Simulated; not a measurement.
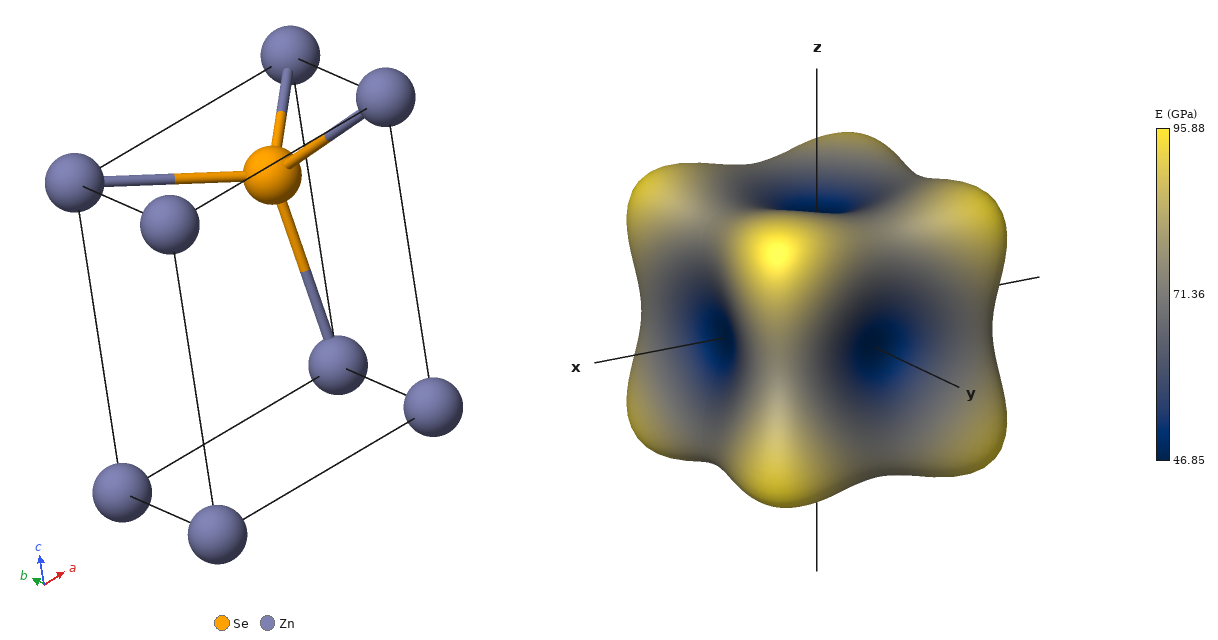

How it was computed, with an electronic-structure code: plane-wave DFT, no spin polarisation; elastic constants in Voigt order on the axes of the given cell. Level: PBE.

```tsv
setting	value
k mesh	6×6×6
occupations	fixed
potentials	built-in PAW
wave cutoff	420 eV
density cutoff	1680 eV
program settings	xc grid level 2, xc grid task forces
```

The given structure:
```yaml
crystal:
  lattice:
    - [0.00000, 2.83380, 2.83380]
    - [2.83380, 0.00000, 2.83380]
    - [2.83380, 2.83380, 0.00000]
  atoms:
    - { symbol: Se, position: [0.75000, 0.75000, 0.75000] }
    - { symbol: Zn, position: [0.00000, 0.00000, 0.00000] }
```

Caption: Young's modulus as a surface whose radius and colour give its value in each direction for ZnSe, space group F-43m (No. 216). The cell is drawn beside the plot.

Over all directions E runs from 47 to 96 GPa, a ratio of 2.0. E is 47 GPa along x, y and z alike, and 96 GPa along the body diagonal x + y + z. The Hill averages are K = 66 GPa and G = 28 GPa; K/G = 2.39.

The PBE elastic-constant run behind this (2 atoms in its input) needed 25 s of wall time on 2 threads of Intel Xeon at 2.7 GHz, with a peak memory of 0.41 GiB. The host was shared, and the program was a development build.
